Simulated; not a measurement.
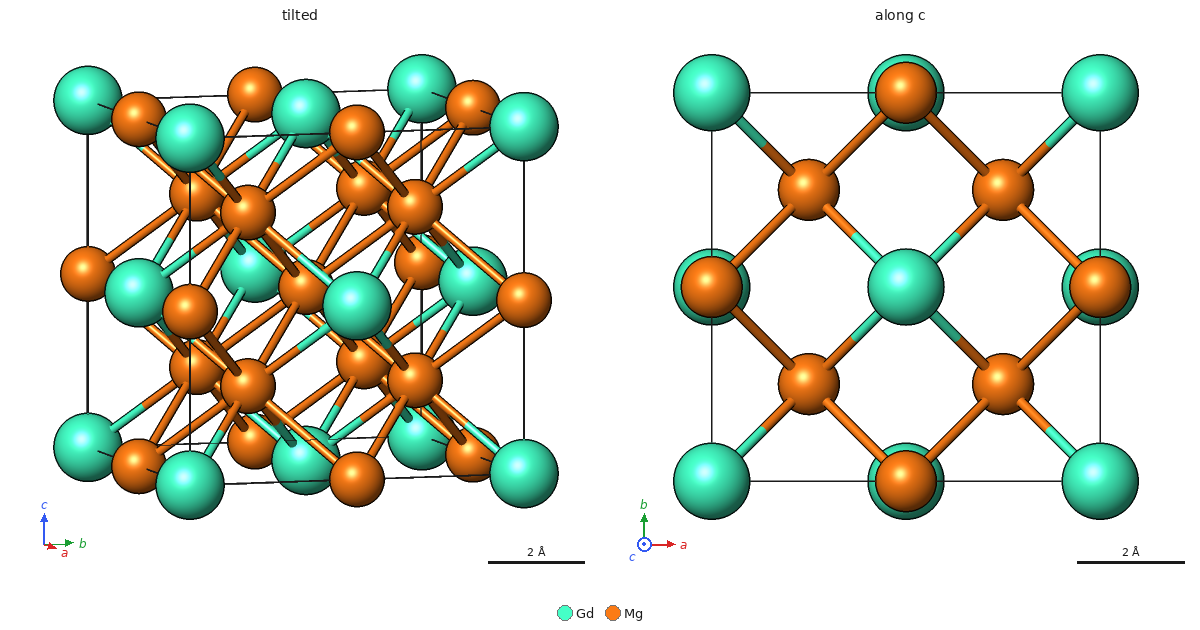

Structure drawing (ball-and-stick), viewed slightly off an axis and along the c axis. Lines trace the edges of the conventional unit cell. Cell: a = 7.31 Å, b = 7.31 Å, c = 7.31 Å, α = 90.00°, β = 90.00°, γ = 90.00°.

Shown is a structure as deposited in the Crystallography Open Database, scaled to 100.2 % of the listed volume, as it stood before any relaxation. The program was used for an electronic-structure calculation on it.

Notes on the structure:

Answer. Formula: GdMg$_{3}$. Its lattice is face-centred cubic, its space group Fm-3m (No. 225). It belongs to the family called D0₃ (BiF₃ or Fe₃Al type). The cell comprises 4 formula units: 4 Gd, 12 Mg. Each Gd atom is coordinated by eight Mg in a cubic arrangement at about 3.2 Å. Mg takes two kinds of site: 4b with eight Mg in a cubic arrangement at about 3.2 Å; 8c with four Gd and four Mg in a cubic arrangement (about 3.2 Å to Gd, 3.2 Å to Mg). The bonds build a three-dimensional framework.

Setup: unnamed code, DFT, PAW plane waves, PBE; a basis cut at 420 eV, k-points about 0.25 Å⁻¹ apart, Fermi-Dirac smearing of 0.1 eV, collinear spins.

Which atoms carry magnetic moments in this run, and how do they order?

Answer. The state reached is antiferromagnetic. Sizes: Gd 7.1 μB; net moment 0.0 μB in the run's cell of 8 atoms.

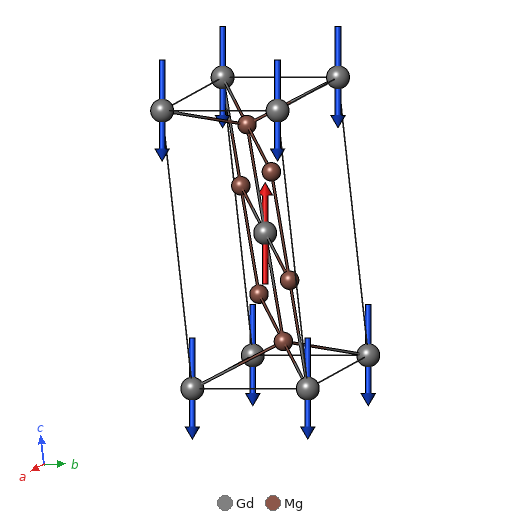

Site moments above 0.25 μB as arrows, small induced ones on non-metal atoms left out (red along the largest or up, blue against, purple across). The run's cell of 8 atoms is drawn in a reduced setting, so axes and origin can differ from the first picture.

What is the electronic character?

Answer. No gap: in this calculation bands cross the Fermi level.

List the Bader charges.

Answer. Gd +0.39 e; Mg -0.57 to +0.75 e.

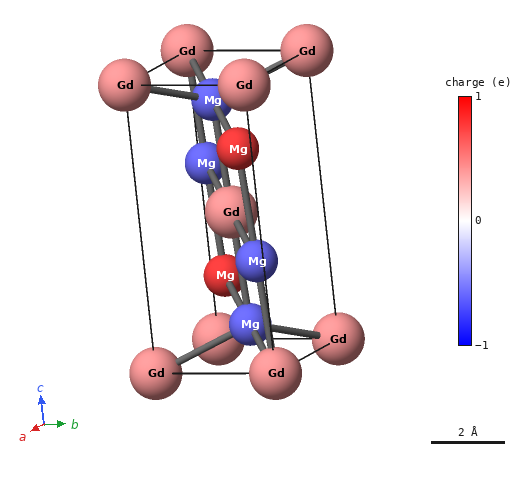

The atoms coloured by those charges. The run's cell of 8 atoms is drawn in a reduced setting, so axes and origin can differ from the first picture.

Has the structure come to rest?

Answer. No. The largest force is 0.01 eV/Å. The pressure is 0.7 GPa, so the cell would expand.

Timing: the run behind this (8 atoms in its input) needed 3.7 min of wall time on one thread (processor not recorded). The program was a development build.
